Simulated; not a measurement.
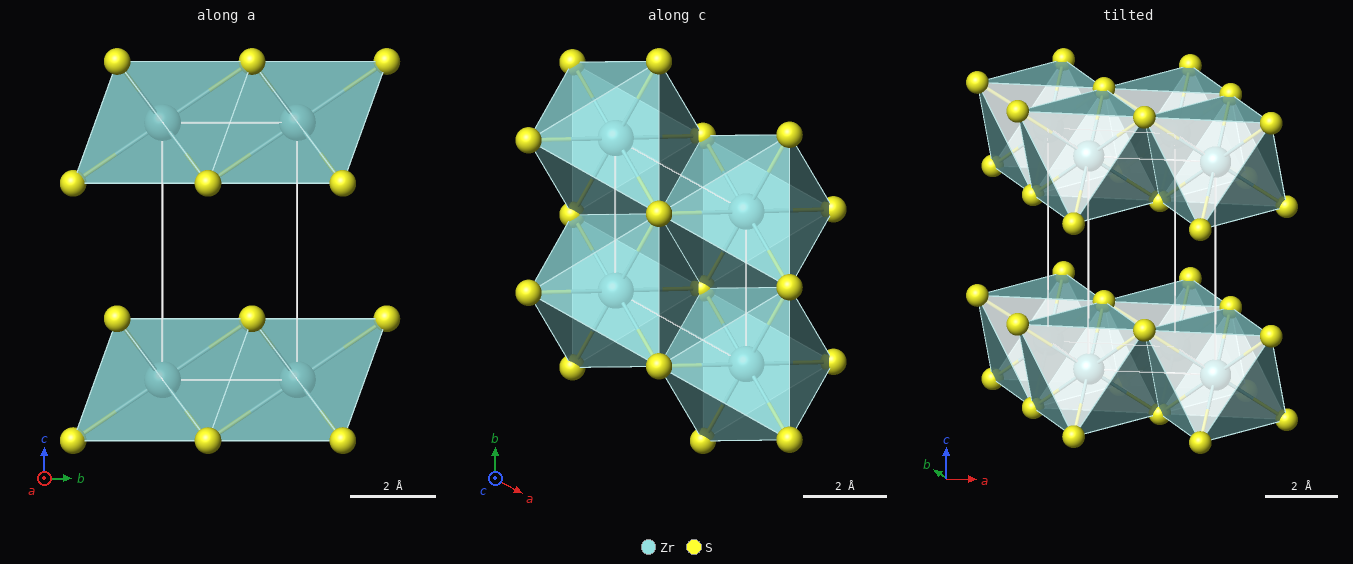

The figure gives a polyhedral picture of the atoms, viewed along the a axis, along the c axis and slightly off an axis. The wireframe shows the unit cell. A few atoms beyond the faces are included.

Characterise what is shown.

The structure is one of ZrS2. Strictly the space group is C2/m (No. 12, within 0.01 Å). It is a distorted form of a primitive hexagonal structure, space group P-3m1 (No. 164) within 0.25 Å: cadmium iodide (CdI₂, 1T) type. Cell content: 1 Zr, 2 S, that is 1 formula unit. The polyhedra are ZrS6 octahedra; they share edges. The neighbours of Zr are six S in an octahedral arrangement at about 2.6 Å. The S atoms are each bonded to three Zr in a trigonal pyramidal arrangement at about 2.6 Å. Some metal-metal contacts may not be counted. The contacts within bonding distance build ZrS2 layers parallel to (001).

The structure comes from a structure listed in the Materials Project. Later steps of the study changed the cell or its atoms. It went into a calculation with the program.

Time and hardware: the run behind this (3 atoms in its input, 2 SCF iterations) took 2.5 min of wall time on one thread of Intel Xeon at 2.5 GHz (Skylake/Cascade Lake), with a peak memory of 0.89 GiB. The host was shared with other jobs. The program was a development build.
